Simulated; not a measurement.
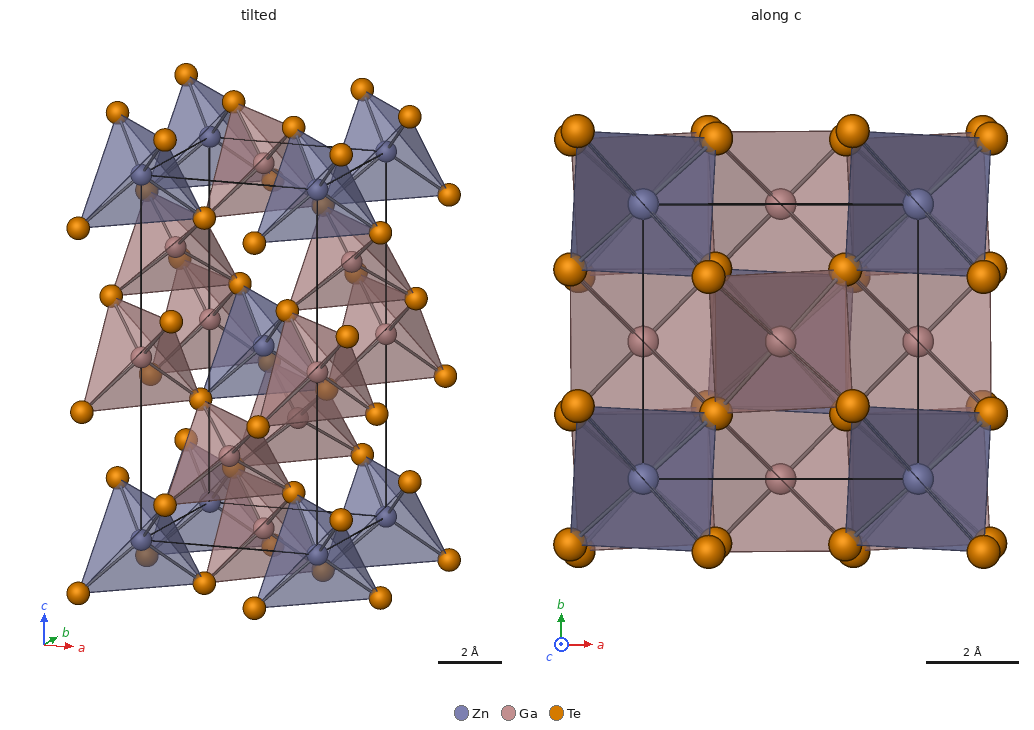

Polyhedral representation of a periodic structure, projected slightly off an axis and along the c axis. The conventional unit cell is outlined; an atom on or near a face, edge or corner is repeated at each equivalent position. Some atoms of the next cells are drawn as well.

ZnGa2Te4, space group I-4 (No. 82), a = 6.017 Å, b = 6.017 Å, c = 11.901 Å, α = 90.00°, β = 90.00°, γ = 90.00°. The initial geometry was a structure listed in the Materials Project. Earlier steps of the study, as a rule a relaxation of our own, may have changed the cell and positions, so they can lie some per cent off the listed ones. It went into a calculation with the program.

This one geometry was computed with an electronic-structure code (DFT, plane waves, PAW) at five levels of theory: PBE, PBE0, PBE with spin-orbit coupling, HSE06 and r2SCAN. It was relaxed beforehand with r2SCAN.

> Which level gives the highest pressure at this volume, and what does that say about its equilibrium volume?

Highest: PBE (1.5 GPa) and PBE with spin-orbit coupling (1.6 GPa), which points to the largest equilibrium volume. Lowest, with the smallest volume: PBE0 (0.0 GPa), HSE06 (0.2 GPa) and r2SCAN (0.0 GPa). Levels within 0.5 GPa of each other can't be told apart.

> How does the band gap change with the level of theory?

PBE with spin-orbit coupling: a gap of 0.85 eV, direct; PBE: a gap of 1.14 eV, direct; r2SCAN: a gap of 1.49 eV, indirect; HSE06: a gap of 1.89 eV, indirect; PBE0: a gap of 2.51 eV, indirect.

> Collect the results in a table.

| level | cutoff (eV) | k-mesh of the run's cell | gap (eV) | pressure (GPa) |
| --- | --- | --- | --- | --- |
| PBE | 420 | 6×6×6 | 1.14 | 1.5 |
| PBE0 | 420 | 4×4×4 | 2.51 | 0.0 |
| PBE with spin-orbit coupling | 420 | 6×6×6 | 0.85 | 1.6 |
| HSE06 | 420 | 4×4×4 | 1.89 | 0.2 |
| r2SCAN | 500 | 6×6×6 | 1.49 | 0.0 |

Gaps are taken on the k-mesh, the band path or extra points of each run.

Time and hardware: 5 timed runs behind this (inputs of 7 atoms) took 25 s to 4.8 min of wall time each (median 1.9 min), on 4 threads of Arm Neoverse V2. Of these: PBE band structure, 25 s; r2SCAN single point, 27 s; PBE0 single point, 4.7 min; HSE06 single point, 4.8 min. Launch command: `dft run input.yaml --threads 4 --pin off --max-ram 5529MiB --backend cpu --events-out ev --progress --plain --runs-dir out`. This isn't a like-for-like benchmark. The hosts were shared with other jobs. The program was a development build.
